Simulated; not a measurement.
Geometry relaxation of In$_{2}$Cu (part 1 of 2)

- system: In$_{2}$Cu (6 atoms in the cell)
- method: DFT PBEsol, scalar-relativistic, plane waves, PAW, no spin polarisation

The structure was made by swapping elements on the sites of another compound; it need not be a known phase. It belongs to a series of runs on one base structure; here: Al -> In on all its sites, cell and atoms relaxed. Figures and captions count atoms from 1; the log counts them from 0 in places.

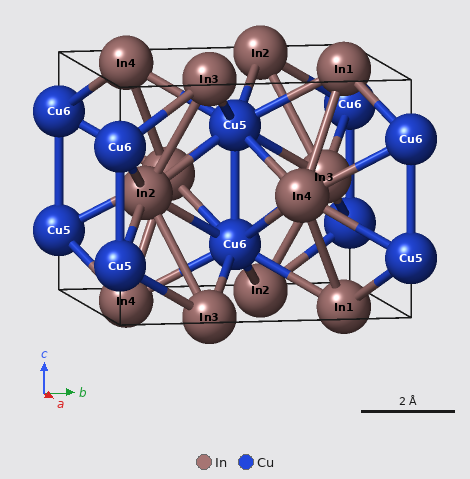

Figure 1. The starting structure (ball-and-stick view of the cell 2 times as large as that of the calculation, set on its symmetry axes, seen slightly off an axis; atoms are numbered from 1 in the order of the input).

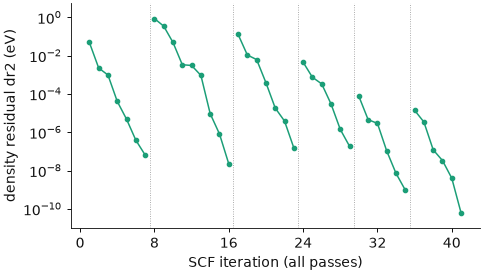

Figure 2. Convergence of the self-consistent field: density residual dr2 against the SCF iteration. The dotted lines part the SCF passes of the relaxation: geometry steps, rejected trials and re-solves on a re-selected basis. The 6 passes take 6 to 9 iterations each, 41 in all.

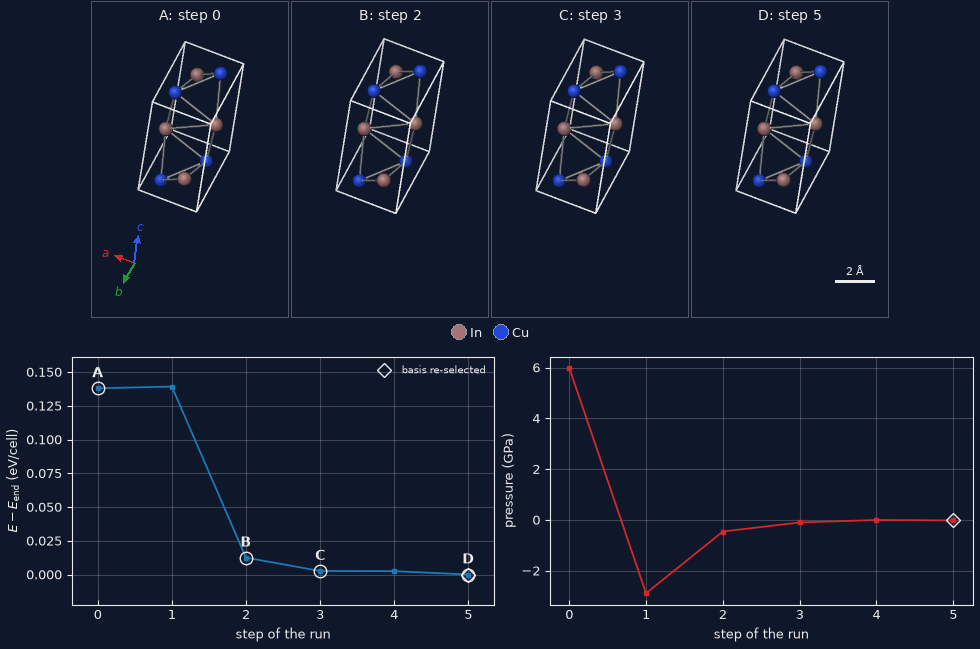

Figure 3. Frames of the relaxation (ball-and-stick view of the cell of the calculation, seen at an oblique angle) above the curves, on which the letters mark them (the first geometry is step 0 here and step 1 in the log).

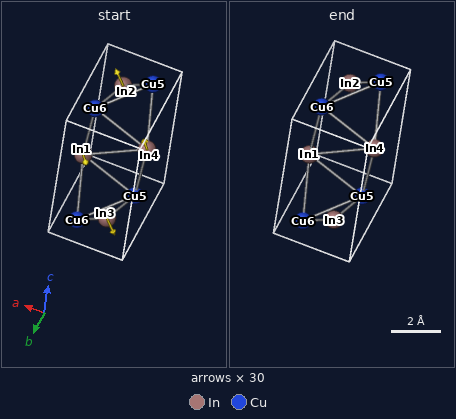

Figure 4. Before (left) and after (right) the relaxation, at one scale (ball-and-stick view of the cell of the calculation, seen at an oblique angle). The yellow arrows give the displacements (without the part carried along by the change of the cell), magnified 30 times. The largest moves relative to the cell, 0.031 Å, are those of In1, In2, In3 and In4. Cu stays in place. The volume changes by +6.9 %, with a = b = c 5.238 → 5.355 Å (+2.2 %). Among the contacts that change: In1–In4 2.901 → 3.027 Å, Cu5–Cu6 2.593 → 2.653 Å, In1–Cu5 2.746 → 2.798 Å. The space group stays I4/mcm (No. 140). Over 4 geometry steps the energy falls by 0.135 eV per cell of the calculation. The largest force component goes from 0.13 to 0.00032 eV/Å. The pressure goes from 5.99 to −0.02 GPa. A last SCF at the same geometry on a re-selected plane-wave basis shifts the energy by −2.5 meV per cell of the calculation. (Atoms are counted from 1 in the order of the input.)

The input that produced these results follows, with the program's output.

### Input file
```yaml
crystal:
  lattice:
    - [-3.2183650231, 3.2183650231, 2.59339393]
    - [3.2183650231, -3.2183650231, 2.59339393]
    - [3.2183650231, 3.2183650231, -2.59339393]
  atoms:
    - { symbol: In, position: [0.8406606827, 0.6593393173, 0.5] }
    - { symbol: In, position: [0.6593393173, 0.1593393173, 0.8186786346] }
    - { symbol: In, position: [0.3406606827, 0.8406606827, 0.1813213654] }
    - { symbol: In, position: [0.1593393173, 0.3406606827, 0.5] }
    - { symbol: Cu, position: [0.25, 0.25, 0.0] }
    - { symbol: Cu, position: [0.75, 0.75, 0.0] }
basis:
  ecutwfc: 420
kpoints:
  mp_grid: { grid: [10, 10, 10] }
hamiltonian:
  xc: pbesol
scf:
  occupations: { method: gaussian, width: 0.1 }
output:
  forces: true
  stress: true
  eigenvalues: true
relax:
  adjacent_minimum: "off"
  f_tol: 0.01
  max_steps: 60
  cell: { stress_tol: 0.1 }
```

Command:
```bash
dft run input.yaml --threads 1 --pin off --max-ram 2560MiB --backend cpu --events-out ev --progress --plain --runs-dir out
```

### What the program printed
```
Engine: dft, aarch64-unknown-linux-gnu
Pseudopotentials: kind: paw
Pseudopotential: In, paw, valence charge 13, recommended cutoff 420 eV (normal), In.paw
Pseudopotential: Cu, paw, valence charge 19, recommended cutoff 420 eV (normal), Cu.paw
Functional definition: PBEsol
  exchange = pbesol_x
  correlation = pbesol_c
Crystal: 6 atoms, lattice volume = 107.448 Å³
Basis set: ecut = 420 eV, 2113 PW (Γ), exchange–correlation on 72×72×72 points (8 copies of the dense FFT grid, shifted against one another)
Bands: 54, of which v1, the nominal top of the filled ones, is band 45 counted from 1 (44 counted from 0)
Symmetry: 16 space group operations
Space group: I4/mcm (ITA 140), of the structure as read, at distance tolerance 4.8e-5 Å
k-points: 102 of 1000
Non-local potential: In, projectors of the file, l = 0: 2, l = 1: 2, l = 2: 2, l = 3: 2
Non-local potential: Cu, projectors of the file, l = 0: 3, l = 1: 2, l = 2: 3, l = 3: 1
PAW form: soft (Blöchl's): semilocal exchange-correlation on the pseudo side does not see the compensation charge
PAW frozen core: In, regenerated for the run's functional, and the local potential with it (the file was generated under x = pbe(κ = 0.804, μ = 0.2195149727645171), c = pbe(β = 0.06672455060314922))
PAW frozen core: Cu, regenerated for the run's functional, and the local potential with it (the file was generated under x = pbe(κ = 0.804, μ = 0.2195149727645171), c = pbe(β = 0.06672455060314922))
PAW one-centre angular grid: In, 590 points (default); XC on 64 Gauss nodes
PAW one-centre angular grid: Cu, 590 points (default); XC on 64 Gauss nodes
Initial density: superposition of atomic densities (neutral atoms: chi_scale 0, normalization atom), corrected by the library's trained network
Initial wavefunctions: pseudopotential atomic-orbital guess
Functional: x = pbesol(κ = 0.804, μ = 0.12345679012345678), c = pbesol(β = 0.046)
SCF iter   1: F=—  HF=-35279.188229 eV  |F-HF|=—  |Δ(HF+E_count)|=         —  Δρ=8.83e-3  dr2=4.88e-2  ethr=1.77e-3  ⟨swp⟩=6.8  Hψ=22384  notcnv=0  defer=62
preconditioner: auto → Kerker (q_TF=auto, 2.649 Å⁻¹)  [metal: Δε(μ)=0.007 eV  Ē_g=13.610 eV  σ=0.100 eV  W_gap=0.04  n_scr=34 (ndim 8)  ℏωp=30.8 eV  f_vac=0.000  D(μ)=1.96/eV (n_scr^D=12)]
SCF iter   2: F=—  HF=-35279.175941 eV  |F-HF|=—  |Δ(HF+E_count)|=   1.23e-2  Δρ=1.67e-3  dr2=2.27e-3  ethr=5.43e-5  ⟨swp⟩=2.0  Hψ=8297  notcnv=0  defer=118
SCF iter   3: F=—  HF=-35279.175141 eV  |F-HF|=—  |Δ(HF+E_count)|=   8.00e-4  Δρ=1.07e-3  dr2=9.71e-4  ethr=2.52e-6  ⟨swp⟩=2.3  Hψ=8508  notcnv=0  defer=118
SCF iter   4: F=—  HF=-35279.174902 eV  |F-HF|=—  |Δ(HF+E_count)|=   2.39e-4  Δρ=1.86e-4  dr2=4.08e-5  ethr=1.08e-6  ⟨swp⟩=2.2  Hψ=8544  notcnv=0  defer=118
SCF iter   5: F=—  HF=-35279.174906 eV  |F-HF|=—  |Δ(HF+E_count)|=   4.23e-6  Δρ=6.36e-5  dr2=4.80e-6  ethr=4.54e-8  ⟨swp⟩=2.0  Hψ=6692  notcnv=0  defer=118
SCF iter   6: F=—  HF=-35279.174906 eV  |F-HF|=—  |Δ(HF+E_count)|=   3.78e-8  Δρ=2.08e-5  dr2=3.85e-7  ethr=5.34e-9  ⟨swp⟩=2.8  Hψ=9337  notcnv=0  defer=118
SCF iter   7: F=-35279.174906 eV  HF=-35279.174906 eV  |F-HF|=3.05e-8  |Δ(HF+E_count)|=   5.29e-9  Δρ=8.32e-6  dr2=6.49e-8  ethr=1.11e-10  ⟨swp⟩=9.0  Hψ=22962  notcnv=0
SCF 1 converged in 7 iterations: F = -35279.174906 eV  dr2 = 6.49e-8
  greatest PAW one-centre occupation: 1.000 electrons in one spin orbital (limit 2), on the Cu atom at site 5 (counted from 0), in its partial waves of l = 0
relax step   1: F+E_penalty+E_count = -35279.17490639 eV  Δ(F+E_penalty+E_count) = +0.000e0 eV  max|allowed force component| = 1.325e-1 eV/Å  Δτ_max = 0.0000 Å  P = +5.990 GPa  Ω = 107.448 Å³  (7 SCF iters, dr2 threshold 1.00e-7 eV, accepted)
Crystal: 6 atoms, lattice volume = 121.029 Å³
Basis set: ecut = 420 eV, 2337 PW (Γ), exchange–correlation on 72×72×72 points (8 copies of the dense FFT grid, shifted against one another)
Initial density: handed on by an earlier stage of this run
Initial wavefunctions: those handed on with the density
iter 1 solved again at ethr=9.64e-4 eV; its pass at ethr=3.10e-3 eV (dr2=8.67e-1 eV) is discarded
SCF iter   1: F=—  HF=-35279.325763 eV  |F-HF|=—  |Δ(HF+E_count)|=         —  Δρ=2.97e-2  dr2=8.65e-1  ethr=9.64e-4  ⟨swp⟩=1.2  Hψ=30646  notcnv=0
preconditioner: auto → Kerker (q_TF=auto, 2.597 Å⁻¹)  [metal: Δε(μ)=0.005 eV  Ē_g=13.236 eV  σ=0.100 eV  W_gap=0.03  n_scr=34 (ndim 8)  ℏωp=29.0 eV  f_vac=0.000  D(μ)=2.16/eV (n_scr^D=12)]
SCF iter   2: F=—  HF=-35279.282396 eV  |F-HF|=—  |Δ(HF+E_count)|=   4.34e-2  Δρ=2.45e-2  dr2=3.46e-1  ethr=9.61e-4  ⟨swp⟩=3.0  Hψ=11579  notcnv=0
SCF iter   3: F=—  HF=-35279.182699 eV  |F-HF|=—  |Δ(HF+E_count)|=   9.97e-2  Δρ=5.56e-3  dr2=4.86e-2  ethr=3.84e-4  ⟨swp⟩=2.0  Hψ=9714  notcnv=0  defer=277
SCF iter   4: F=—  HF=-35279.172482 eV  |F-HF|=—  |Δ(HF+E_count)|=   1.02e-2  Δρ=2.29e-3  dr2=3.36e-3  ethr=5.40e-5  ⟨swp⟩=2.0  Hψ=6587  notcnv=0  defer=277
SCF iter   5: F=—  HF=-35279.174125 eV  |F-HF|=—  |Δ(HF+E_count)|=   1.64e-3  Δρ=1.58e-3  dr2=3.07e-3  ethr=3.73e-6  ⟨swp⟩=2.0  Hψ=8721  notcnv=0  defer=277
SCF iter   6: F=—  HF=-35279.173756 eV  |F-HF|=—  |Δ(HF+E_count)|=   3.69e-4  Δρ=9.00e-4  dr2=9.32e-4  ethr=3.41e-6  ⟨swp⟩=1.0  Hψ=5231  notcnv=0  defer=277
SCF iter   7: F=—  HF=-35279.173641 eV  |F-HF|=—  |Δ(HF+E_count)|=   1.15e-4  Δρ=7.71e-5  dr2=9.35e-6  ethr=1.04e-6  ⟨swp⟩=2.0  Hψ=6377  notcnv=0  defer=277
SCF iter   8: F=—  HF=-35279.173638 eV  |F-HF|=—  |Δ(HF+E_count)|=   3.35e-6  Δρ=2.23e-5  dr2=8.16e-7  ethr=1.04e-8  ⟨swp⟩=2.0  Hψ=6938  notcnv=0  defer=277
SCF iter   9: F=-35279.173637 eV  HF=-35279.173637 eV  |F-HF|=1.42e-8  |Δ(HF+E_count)|=   1.82e-7  Δρ=3.66e-6  dr2=2.24e-8  ethr=6.67e-10  ⟨swp⟩=8.6  Hψ=24278  notcnv=0
SCF 2 converged in 9 iterations: F = -35279.173637 eV  dr2 = 2.24e-8
relax step   2: F+E_penalty+E_count = -35279.17363747 eV  Δ(F+E_penalty+E_count) = +1.269e-3 eV  max|allowed force component| = 2.196e-1 eV/Å  Δτ_max = 0.1127 Å  P = -2.890 GPa  Ω = 121.029 Å³  energy of the carried Pulay correction = -5.189e-3 eV  (9 SCF iters, dr2 threshold 6.00e-7 eV, accepted)
Crystal: 6 atoms, lattice volume = 115.739 Å³
Basis set: ecut = 420 eV, 2209 PW (Γ), exchange–correlation on 72×72×72 points (8 copies of the dense FFT grid, shifted against one another)
iter 1 solved again at ethr=1.42e-4 eV; its pass at ethr=3.10e-3 eV (dr2=1.28e-1 eV) is discarded
SCF iter   1: F=—  HF=-35279.320733 eV  |F-HF|=—  |Δ(HF+E_count)|=         —  Δρ=1.18e-2  dr2=1.30e-1  ethr=1.42e-4  ⟨swp⟩=1.6  Hψ=25336  notcnv=0
preconditioner: auto → Kerker (q_TF=auto, 2.616 Å⁻¹)  [metal: Δε(μ)=0.018 eV  Ē_g=13.245 eV  σ=0.100 eV  W_gap=0.10  n_scr=34 (ndim 8)  ℏωp=29.7 eV  f_vac=0.000  D(μ)=1.92/eV (n_scr^D=12)]
SCF iter   2: F=—  HF=-35279.304243 eV  |F-HF|=—  |Δ(HF+E_count)|=   1.65e-2  Δρ=2.53e-3  dr2=1.08e-2  ethr=1.42e-4  ⟨swp⟩=2.0  Hψ=7306  notcnv=0
SCF iter   3: F=—  HF=-35279.301305 eV  |F-HF|=—  |Δ(HF+E_count)|=   2.94e-3  Δρ=1.92e-3  dr2=6.23e-3  ethr=1.20e-5  ⟨swp⟩=2.0  Hψ=6571  notcnv=0
SCF iter   4: F=—  HF=-35279.300360 eV  |F-HF|=—  |Δ(HF+E_count)|=   9.45e-4  Δρ=4.24e-4  dr2=3.86e-4  ethr=6.92e-6  ⟨swp⟩=2.0  Hψ=6308  notcnv=0
SCF iter   5: F=—  HF=-35279.300350 eV  |F-HF|=—  |Δ(HF+E_count)|=   1.04e-5  Δρ=8.72e-5  dr2=1.84e-5  ethr=4.29e-7  ⟨swp⟩=2.0  Hψ=6949  notcnv=0
SCF iter   6: F=—  HF=-35279.300351 eV  |F-HF|=—  |Δ(HF+E_count)|=   9.04e-7  Δρ=4.06e-5  dr2=3.85e-6  ethr=2.04e-8  ⟨swp⟩=2.0  Hψ=7123  notcnv=0
SCF iter   7: F=-35279.300350 eV  HF=-35279.300350 eV  |F-HF|=5.87e-8  |Δ(HF+E_count)|=   4.05e-7  Δρ=1.09e-5  dr2=1.53e-7  ethr=6.67e-10  ⟨swp⟩=3.7  Hψ=23655  notcnv=0
SCF 3 converged in 7 iterations: F = -35279.300350 eV  dr2 = 1.53e-7
relax step   3: F+E_penalty+E_count = -35279.30035044 eV  Δ(F+E_penalty+E_count) = -1.267e-1 eV  max|allowed force component| = 9.901e-2 eV/Å  Δτ_max = 0.0576 Å  P = -0.457 GPa  Ω = 115.739 Å³  energy of the carried Pulay correction = -3.242e-3 eV  (7 SCF iters, dr2 threshold 6.00e-7 eV, accepted)
Crystal: 6 atoms, lattice volume = 114.962 Å³
iter 1 solved again at ethr=5.16e-6 eV; its pass at ethr=3.10e-3 eV (dr2=4.64e-3 eV) is discarded
SCF iter   1: F=—  HF=-35279.311151 eV  |F-HF|=—  |Δ(HF+E_count)|=         —  Δρ=2.18e-3  dr2=4.55e-3  ethr=5.16e-6  ⟨swp⟩=1.8  Hψ=25018  notcnv=0
preconditioner: auto → Kerker (q_TF=auto, 2.619 Å⁻¹)  [metal: Δε(μ)=0.001 eV  Ē_g=13.309 eV  σ=0.100 eV  W_gap=0.01  n_scr=34 (ndim 8)  ℏωp=29.8 eV  f_vac=0.000  D(μ)=1.89/eV (n_scr^D=12)]
SCF iter   2: F=—  HF=-35279.310456 eV  |F-HF|=—  |Δ(HF+E_count)|=   6.94e-4  Δρ=7.58e-4  dr2=7.44e-4  ethr=5.05e-6  ⟨swp⟩=2.0  Hψ=6519  notcnv=0
SCF iter   3: F=—  HF=-35279.310292 eV  |F-HF|=—  |Δ(HF+E_count)|=   1.64e-4  Δρ=4.52e-4  dr2=3.36e-4  ethr=8.26e-7  ⟨swp⟩=2.9  Hψ=10481  notcnv=0
SCF iter   4: F=—  HF=-35279.310247 eV  |F-HF|=—  |Δ(HF+E_count)|=   4.55e-5  Δρ=1.22e-4  dr2=3.04e-5  ethr=3.73e-7  ⟨swp⟩=2.0  Hψ=6196  notcnv=0
SCF iter   5: F=—  HF=-35279.310241 eV  |F-HF|=—  |Δ(HF+E_count)|=   5.81e-6  Δρ=2.80e-5  dr2=1.41e-6  ethr=3.38e-8  ⟨swp⟩=2.0  Hψ=7015  notcnv=0
SCF iter   6: F=-35279.310241 eV  HF=-35279.310241 eV  |F-HF|=8.88e-8  |Δ(HF+E_count)|=   2.55e-7  Δρ=9.48e-6  dr2=1.85e-7  ethr=6.67e-10  ⟨swp⟩=5.7  Hψ=22715  notcnv=0
SCF 4 converged in 6 iterations: F = -35279.310241 eV  dr2 = 1.85e-7
relax step   4: F+E_penalty+E_count = -35279.31024083 eV  Δ(F+E_penalty+E_count) = -9.890e-3 eV  max|allowed force component| = 7.875e-3 eV/Å  Δτ_max = 0.0265 Å  P = -0.100 GPa  Ω = 114.962 Å³  energy of the carried Pulay correction = -2.949e-3 eV  (6 SCF iters, dr2 threshold 6.00e-7 eV, accepted)
Crystal: 6 atoms, lattice volume = 114.831 Å³
iter 1 solved again at ethr=9.88e-8 eV; its pass at ethr=3.10e-3 eV (dr2=8.89e-5 eV) is discarded
```

The PBEsol cell relaxation behind this (6 atoms in its input) took 4.3 min on one thread of Arm Neoverse V1, with a peak memory of 0.7 GiB. The host was shared, and the program was a development build.
